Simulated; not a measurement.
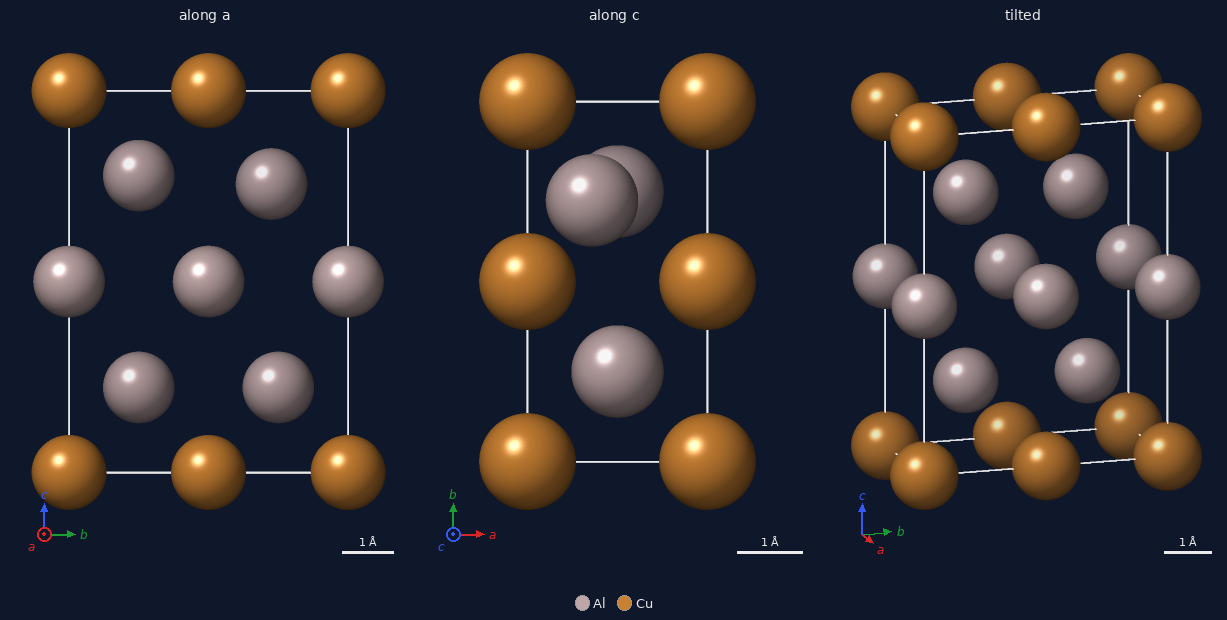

Shown here is a spheres-only view of the crystal, taken along the a axis, along the c axis and slightly off an axis. The lines enclose the unit cell; boundary atoms appear with their images.

Give a description of the structure.

Composition: Al$_{3}$Cu. No symmetry beyond translations is left (P1). It has 8 atoms to the cell (6 Al, 2 Cu).

The model was built from a structure listed in the Materials Project. The cell was then strained or its atoms displaced on purpose. It was set up as input for a calculation with the program.

The r2SCAN single point behind this was stopped at its time limit after 2.8 min of wall time on 2 threads of Intel Xeon at 2.5 GHz (Skylake/Cascade Lake). Shared host; development build.
